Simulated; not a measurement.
## Geometry relaxation of AlIn16P16H7C2 (part 5 of 5)

The same run, continued: AlIn16P16H7C2 (slab, 42 atoms in the cell); DFT PBE+D3(BJ), scalar-relativistic, plane waves, PAW; cutoff 420 eV, 3×2×1 k-mesh, Gaussian smearing of 0.1 eV. The structure derives from an entry of the Crystallography Open Database. The run did not end well. The input holds or restrains some coordinates. It belongs to a series of runs on one base structure; here: 1 AlMe2H a cell, upright, over a hollow In-P site.

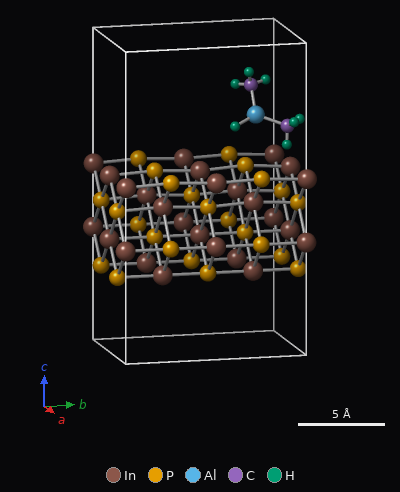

*The geometry at step 32 of the log (ball-and-stick view of the cell of the calculation, with the vacuum cut short, seen slightly off an axis).*

Trajectory as extended XYZ, continued
```
42
Lattice="7.7337 0.0000 0.0000 0.0000 10.9372 0.0000 0.0000 0.0000 28.7080" Properties=species:S:1:pos:R:3:forces:R:3 step=30 energy=-102810.78425
In    1.9334    2.7343    8.0000   -0.0030  -0.0040   0.5717
In    1.9334    8.2029    8.0000   -0.0092   0.0042   0.6037
In    5.8003    2.7343    8.0000   -0.0081   0.0036   0.5934
In    5.8003    8.2029    8.0000    0.0423  -0.0021   0.6215
P     1.9334    5.4686    8.0000    0.0102  -0.0065   0.2715
P     1.9334    0.0000    8.0000    0.0107   0.0130   0.2448
P     5.8003    5.4686    8.0000    0.0022  -0.0084   0.2803
P     5.8003    0.0000    8.0000    0.0020   0.0096   0.2863
In    3.8669    5.4686    9.9334   -0.0026  -0.0022  -0.6918
In    3.8669    0.0000    9.9334    0.0416   0.0062  -0.7542
In    0.0000    5.4686    9.9334   -0.0038   0.0237  -0.6774
In    0.0000    0.0000    9.9334   -0.0439  -0.0209  -0.7362
P     3.8669    8.2029    9.9334    0.0036   0.0092  -0.0780
P     3.8669    2.7343    9.9334    0.0229   0.0081  -0.1293
P     0.0000    8.2029    9.9334   -0.0125   0.0080  -0.1666
P     0.0000    2.7343    9.9334    0.0016   0.0126  -0.1417
In    5.8284    8.2107   12.1086    0.0037  -0.0114   0.0005
In    5.7925    2.7428   12.0750   -0.0007   0.0100   0.0022
In    1.9826    8.2103   12.0837    0.0006  -0.0449  -0.0016
In    1.9285    2.7424   12.0679   -0.0012   0.0452   0.0006
P     5.7976    0.0018   11.9426   -0.0012  -0.0083   0.0059
P     5.7945    5.4794   11.9402    0.0000   0.0173  -0.0030
P     1.9328    0.0053   11.8930   -0.0014  -0.0084   0.0049
P     1.9321    5.4742   11.9252   -0.0003   0.0145  -0.0047
In    0.0233    0.0290   13.7146   -0.0225   0.0071   0.0402
In    0.0018    5.4920   13.7438    0.0154  -0.0002  -0.0267
In    3.8400    0.0250   13.7109    0.0218   0.0094   0.0354
In    3.8613    5.4831   13.7445   -0.0162   0.0002  -0.0266
P    -0.0017    2.7501   13.8657   -0.0009  -0.0237   0.0060
P     0.0593    8.2178   13.8705    0.0062   0.0039  -0.0148
P     3.8571    2.7457   13.8722   -0.0007  -0.0238   0.0066
P     3.8975    8.2196   13.9270    0.0004   0.0066  -0.0004
Al    5.3356    8.6111   17.4915    0.0127   0.1256  -0.0747
C     5.9946   10.2859   16.6614    0.0286  -0.1247  -0.0305
H     5.3818   11.1746   16.8659   -0.0047  -0.0212   0.0086
H     7.0326   10.5115   16.9644   -0.0859  -0.0355  -0.0319
H     6.0037   10.0997   15.5718    0.0235   0.0365   0.1116
C     4.1314    8.6885   19.0436   -0.0099  -0.0377  -0.0544
H     3.2900    7.9845   18.9591   -0.0005   0.0019  -0.0015
H     4.6875    8.3937   19.9496   -0.0040  -0.0038  -0.0187
H     3.7226    9.6924   19.2245   -0.0002  -0.0132  -0.0241
H     5.9428    7.2039   17.0211   -0.0163   0.0248  -0.0064
42
Lattice="7.7337 0.0000 0.0000 0.0000 10.9372 0.0000 0.0000 0.0000 28.7080" Properties=species:S:1:pos:R:3:forces:R:3 step=32 energy=-102810.85393
In    1.9334    2.7343    8.0000   -0.0044  -0.0034   0.5689
In    1.9334    8.2029    8.0000   -0.0185   0.0037   0.6120
In    5.8003    2.7343    8.0000   -0.0113   0.0052   0.5933
In    5.8003    8.2029    8.0000    0.0598  -0.0033   0.6322
P     1.9334    5.4686    8.0000    0.0130  -0.0103   0.2645
P     1.9334    0.0000    8.0000    0.0146   0.0178   0.2460
P     5.8003    5.4686    8.0000    0.0014  -0.0136   0.2781
P     5.8003    0.0000    8.0000    0.0018   0.0158   0.2925
In    3.8669    5.4686    9.9334    0.0061  -0.0072  -0.7015
In    3.8669    0.0000    9.9334    0.0414   0.0108  -0.7337
In    0.0000    5.4686    9.9334   -0.0094   0.0324  -0.6779
In    0.0000    0.0000    9.9334   -0.0367  -0.0286  -0.7075
P     3.8669    8.2029    9.9334    0.0033   0.0137  -0.0490
P     3.8669    2.7343    9.9334    0.0279   0.0058  -0.1211
P     0.0000    8.2029    9.9334   -0.0163   0.0123  -0.1781
P     0.0000    2.7343    9.9334    0.0013   0.0170  -0.1375
In    5.8339    8.2116   12.1202    0.0096   0.0012   0.0056
In    5.7888    2.7455   12.0767    0.0000  -0.0023  -0.0002
In    1.9986    8.2079   12.0895   -0.0049   0.0018  -0.0011
In    1.9257    2.7496   12.0684   -0.0027   0.0015  -0.0002
P     5.7988    0.0004   11.9502   -0.0017  -0.0069   0.0023
P     5.7939    5.4851   11.9412   -0.0015   0.0096   0.0021
P     1.9342    0.0054   11.8984   -0.0036  -0.0016  -0.0062
P     1.9337    5.4786   11.9197   -0.0007   0.0033  -0.0009
In    0.0261    0.0323   13.7237    0.0040   0.0049  -0.0030
In    0.0060    5.4936   13.7394   -0.0005   0.0020   0.0039
In    3.8417    0.0300   13.7197   -0.0012   0.0101  -0.0057
In    3.8583    5.4854   13.7431   -0.0016   0.0010   0.0012
P    -0.0046    2.7503   13.8662   -0.0006   0.0016  -0.0025
P     0.0746    8.2177   13.8685    0.0079  -0.0043  -0.0090
P     3.8533    2.7468   13.8745   -0.0001  -0.0027   0.0000
P     3.9073    8.2224   13.9523   -0.0012   0.0013   0.0282
Al    5.1785    8.5284   17.2074    0.0126   0.0531  -0.1306
C     5.9758   10.2441   16.6082    0.0559  -0.0810  -0.0777
H     5.3871   11.1350   16.8688   -0.0106  -0.0254  -0.0027
H     6.9965   10.3864   17.0091   -0.1116  -0.0437  -0.0622
H     6.0590   10.1848   15.5055    0.0121   0.0241   0.1868
C     3.9661    8.5486   18.7549   -0.0252  -0.0177  -0.0431
H     3.1464    7.8196   18.6901   -0.0114  -0.0051  -0.0193
H     4.5510    8.2756   19.6509   -0.0005  -0.0015  -0.0292
H     3.5340    9.5406   18.9475   -0.0165  -0.0110  -0.0240
H     5.7682    7.1314   16.6824    0.0203   0.0203   0.0083
```

What the run reported

```csv
quantity,value
outcome,stopped at the time limit
hardware,"4 threads of Arm Neoverse V2, 24 GiB of memory available, shared host"
wall time,62 min (CPU time 3.4 h)
peak memory,6.5 GiB
```

What went wrong

The run was cut off by its time limit, so the output is incomplete.
